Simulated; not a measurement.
System: V₃Pt, space group Pm-3m (No. 221).

Structure:
```yaml
crystal:
  lattice:
    - [3.91800, 0.00000, 0.00000]
    - [0.00000, 3.91800, 0.00000]
    - [0.00000, 0.00000, 3.91800]
  atoms:
    - { symbol: V, position: [0.00000, 0.50000, 0.50000] }
    - { symbol: V, position: [0.50000, 0.00000, 0.50000] }
    - { symbol: V, position: [0.50000, 0.50000, 0.00000] }
    - { symbol: Pt, position: [0.00000, 0.00000, 0.00000] }
```

Input of one of the runs behind the figure:
```
crystal:
  lattice:
    - [3.918, 0.0, 0.0]
    - [0.0, 3.918, 0.0]
    - [0.0, 0.0, 3.918]
  atoms:
    - { symbol: V, position: [0.0, 0.5, 0.5], spin: 3.5 }
    - { symbol: V, position: [0.5, 0.0, 0.5], spin: 3.5 }
    - { symbol: V, position: [0.5, 0.5, 0.0], spin: 3.5 }
    - { symbol: Pt, position: [0.0, 0.0, 0.0] }
basis:
  ecutwfc: 500
kpoints:
  mp_grid: { grid: [12, 12, 12] }
hamiltonian:
  xc: r2scan
scf:
  occupations: { method: gaussian, width: 0.1 }
  lower_state_search: "off"
output:
  forces: true
  stress: true
  eigenvalues: true
  populations: true
magnetization:
  spin_polarized: true
```

Command:
```bash
dft run input.yaml --threads 1 --pin off --max-ram 2560MiB --backend cpu --events-out ev --progress --plain --runs-dir out
```

Computed with an electronic-structure code: several magnetic starts of one crystal ranked at fixed atoms, signs over the magnetic atoms (u up, d down); plane-wave DFT of a periodic cell. Level: r2SCAN.

- cell charge: 0 e
- exact exchange fraction: 0
- dispersion correction: none
- potentials: PAW default
- wave cutoff: 500 eV
- k mesh: 12x12x12
- occupation rule: Gaussian
- occupation width: 0.1 eV

Describe the result: the energy above the lowest of each magnetic start. The cases: non-magnetic; parallel large.

Among these starts the lowest is parallel large; non-magnetic is 34.0 meV/atom higher.

```tsv
magnetic start	energy above the lowest (meV/atom)	largest site moment (μB)	final order
non-magnetic	34.0	0.000	non-magnetic
parallel large	0.0	1.028	ferromagnetic
```

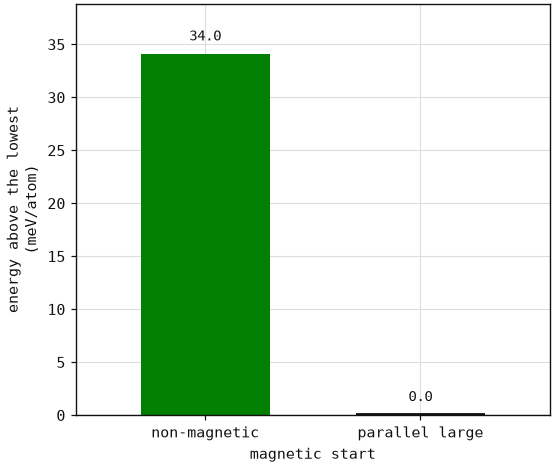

Keep in mind: not tested for a lower state; the state may not be the lowest.

Of two timed runs behind this (r2SCAN single point; inputs of 4 atoms), the shorter needed 26 s of wall time and the longer 1.9 min, on one thread of Arm Neoverse V1. The hosts were shared, so the times are rough. The program was a development build.
